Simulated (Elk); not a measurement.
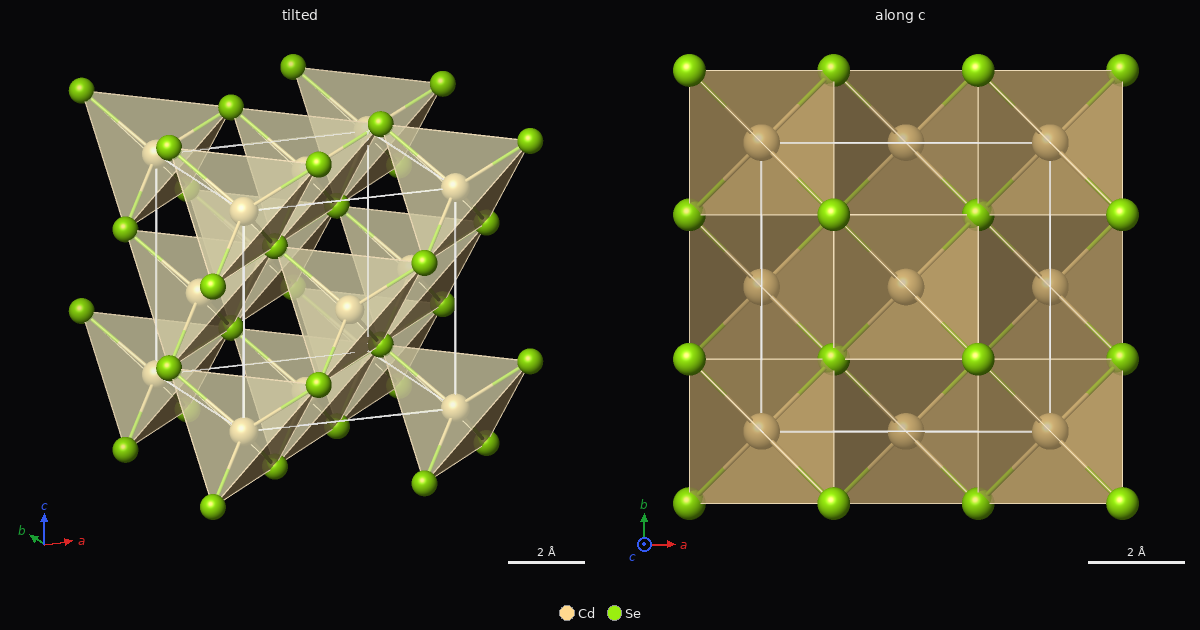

A polyhedral rendering, viewed slightly off an axis and along the c axis. Lines trace the edges of the conventional unit cell. A few atoms beyond the faces are included.

Describe this structure.

- The solid is CdSe.
- The space group is F-43m (No. 216); the lattice is face-centred cubic.
- The arrangement is known as zinc blende (sphalerite type).
- In the cell are 4 Cd, 4 Se, which makes 4 formula units.
- The polyhedra are CdSe4 tetrahedra; they share corners.
- Cd is linked to four Se in a tetrahedral arrangement at about 2.6 Å. Each Se has four Cd in a tetrahedral arrangement at about 2.6 Å.
- The bonds build a three-dimensional framework.

The cell started as a structure listed in the Materials Project. The cell was then strained or its atoms displaced on purpose. A calculation with Elk used it as input.

The Elk run behind this (2 atoms in its input) needed 71 s on one thread of Arm Neoverse N1. Launch command: `OMP_NUM_THREADS=1 elk`. The host was shared with other jobs, which can slow a run.
